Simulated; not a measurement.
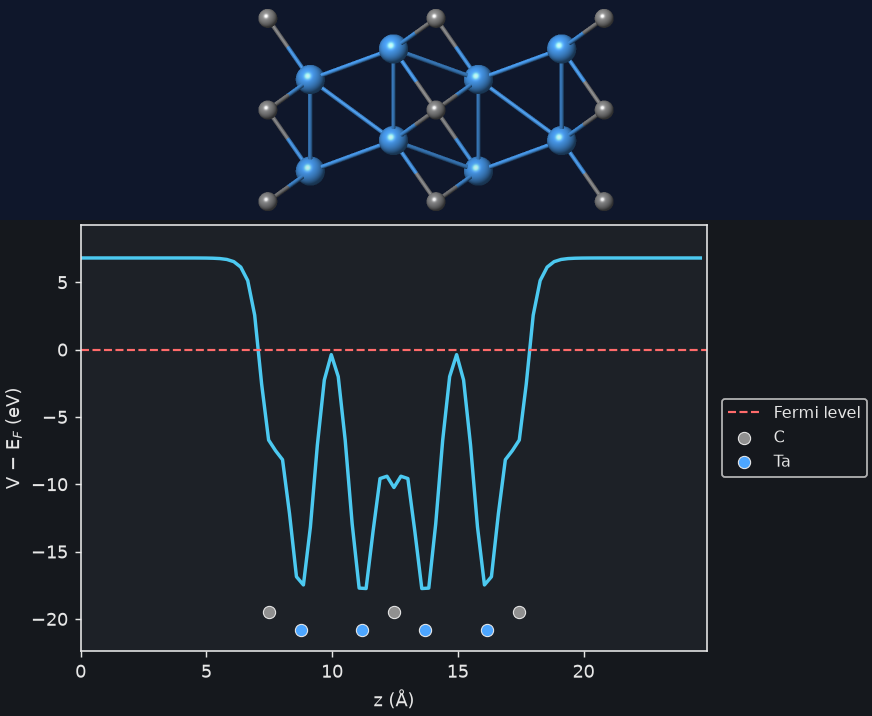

Plane-averaged electrostatic potential energy of an electron across the slab; circles at the bottom mark the heights of the atoms. The structure is drawn too.

System: a (001) slab cut from Ta2C (P-3m1), of composition Ta4C3 (not the bulk's), ended by C planes, 7 atoms in the cell.

Method: DFT PBE, scalar-relativistic, plane waves, PAW, no spin polarisation, 12×12×1 k mesh, Gaussian smearing of 0.1 eV.

What is the work function?

Answer. The work function is 6.80 eV, the same on both faces. The two vacuum levels agree, so the slab has no net dipole along its normal.

How thick are slab and vacuum?

Answer. The outermost atoms are 9.9 Å apart, which leaves 15.0 Å of vacuum in a cell 24.9 Å high.

The atoms aren't at rest in this cell (largest force 3.7 eV/Å), so the relaxed material can differ. Spin-orbit coupling is left out, which matters for Ta.

The PBE single point behind this (7 atoms in its input) took 43 s of wall time on one thread of Intel Xeon at 2.5 GHz (Skylake/Cascade Lake), with a peak memory of 0.46 GiB. The host was shared, so the time is rough. The program was a development build.
